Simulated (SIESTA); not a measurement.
## A series of single points on Pt

System: Pt (1 atom in the cell).
Method: Kohn-Sham DFT of a periodic cell, PBEsol, PseudoDojo 0.4 standard, converted to PSML, no spin polarisation (SIESTA 5.4.2).

The 7 runs differ only in the geometry, by an even scaling of the cell at fixed fractional positions. The structure derives from a Materials Project entry.

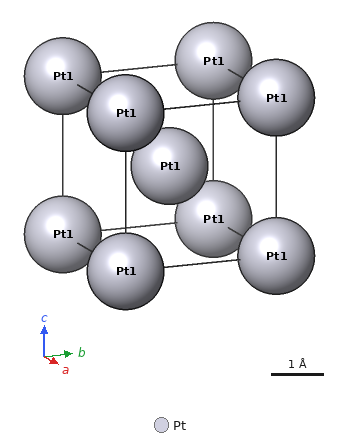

Figure 1. The structure of run 4 (spheres-only view of the cell 2 times as large as that of the calculation, set on its symmetry axes, seen slightly off an axis; atoms are numbered from 1 in the order of the input). An atom can appear more than once, as a periodic image.

### Input of run 4
```
SystemName                      Pt
SystemLabel                     Pt
NumberOfSpecies                 1
NumberOfAtoms                   1
%block ChemicalSpeciesLabel
  1  78 Pt
%endblock ChemicalSpeciesLabel

LatticeConstant                 1.0 Ang
%block LatticeVectors
    -1.5842200000     1.5842200000     1.5842200000
     1.5842200000    -1.5842200000     1.5842200000
     1.5842200000     1.5842200000    -1.5842200000
%endblock LatticeVectors
AtomicCoordinatesFormat         Fractional
%block AtomicCoordinatesAndAtomicSpecies
     0.0000000000     0.0000000000     0.0000000000  1  Pt
%endblock AtomicCoordinatesAndAtomicSpecies

%block kgrid.MonkhorstPack
   12   0   0  0.0
    0  12   0  0.0
    0   0  12  0.0
%endblock kgrid.MonkhorstPack
XC.Functional                   GGA
XC.Authors                      PBEsol
PAO.BasisSize                   DZP
PAO.EnergyShift                 0.003 Ry
Mesh.Cutoff                     800 Ry
OccupationFunction              FD
ElectronicTemperature           0.05 eV
MaxSCFIterations                120
SCF.MustConverge                false
SCF.Mixer.Method                Pulay
SCF.Mixer.Weight                0.25
SCF.Mixer.History               8
SCF.DM.Tolerance                5.0e-05
SCF.H.Tolerance                 1.0e-03 eV
WriteForces                     true
Charge.Mulliken                 end
%block PAO.Basis
  Pt 5
  n=5 0 2
    2.732 0.000
  n=6 0 2
    7.268 0.000
  n=5 1 2
    3.260 0.000
  n=6 1 1
    7.268
  n=5 2 2
    5.669 0.000
%endblock PAO.Basis
```

Command:
```bash
siesta < Pt.fdf > Pt.out 2>&1
```

Run 2 differs from it as follows:
```diff
-    -1.5842200000     1.5842200000     1.5842200000
-     1.5842200000    -1.5842200000     1.5842200000
-     1.5842200000     1.5842200000    -1.5842200000
+    -1.5628089970     1.5628089970     1.5628089970
+     1.5628089970    -1.5628089970     1.5628089970
+     1.5628089970     1.5628089970    -1.5628089970
```

### Results, with one run withheld

```tsv
run	volume per atom (Å³)	free energy per atom, from the lowest run given (meV)	pressure (GPa)
1	14.950	5.31	7.31
2	15.268	?	?
3	15.586	0.00	−4.17
4	15.904	13.42	−9.15
5	16.222	35.93	−13.40
6	16.540	66.15	−16.94
7	16.858	103.01	−20.11
```

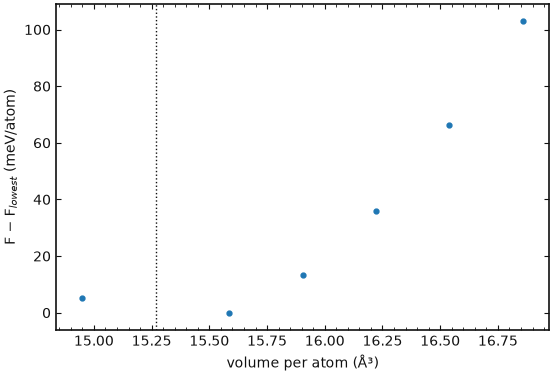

Figure 2. Free energy per atom of the runs given; the dotted line marks run 2.

Fit the runs given and predict run 2.

A cubic polynomial in V^(−2/3) (the Birch–Murnaghan form), fitted to the 6 runs given, misses them by at most 0.06 meV per atom. With x = V^(−2/3) − 0.15756 Å⁻², it reads F = 18.677 − 9832.4 x + 1.0617e+06 x² + 6.0615e+06 x³ (meV per atom). At run 2 it gives −3.27 meV per atom, and the run itself gives −2.98. The slope of the fit gives a pressure −dF/dV of 1.21 GPa there, and the run prints 1.28 GPa. The two needn't agree exactly: the fit is approximate, and the printed stress carries an error of its own. The fit has its minimum at 15.334 Å³ per atom, where V d²F/dV² gives 279 GPa: the bulk modulus at this level, since symmetry fixes the shape and the positions.

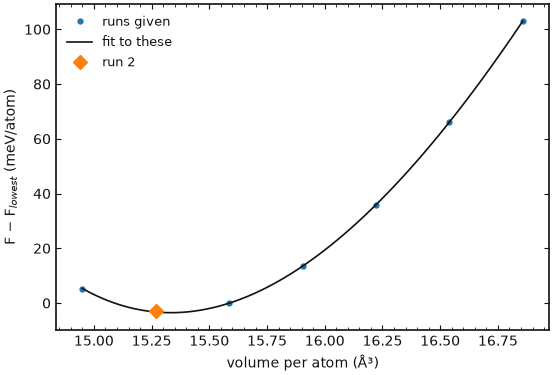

Figure 3. The fit and the withheld run.

### Some lines of the output (run 2)
```
[...]
outcell: Cell volume (Ang**3)        :     15.2678
stepf: Fermi-Dirac step function
siesta: Etot    =     -3551.058700
siesta: FreeEng =     -3551.065113
        iscf     Eharris(eV)        E_KS(eV)     FreeEng(eV)     dDmax    Ef(eV) dHmax(eV)
siesta: E_KS(eV) =            -3552.0854
siesta: E_KS - E_eggbox =     -3552.0854
siesta: Etot    =     -3552.085351
siesta: FreeEng =     -3552.091321
siesta:         Fermi =      -3.665445
siesta: Cell volume =         15.267843 Ang**3
    Orbital volume contribution        =           0.914846 eV
```

Notes: Points of doubt noted for this run: mulliken charges mean little with such far-reaching orbitals. Spin–orbit coupling is left out, which matters for Pt. With a small basis of atomic orbitals these values can differ much from converged plane-wave results.

Run times: 7 timed runs behind this (PBEsol single point) took 37 to 49 s of wall time each (median 46 s), on one thread of Intel Xeon Platinum 8259CL (Skylake/Cascade Lake). Launch command of the longest: `siesta Pt.fdf > Pt.out 2>&1`. The hosts were shared with other jobs, which can slow a run.
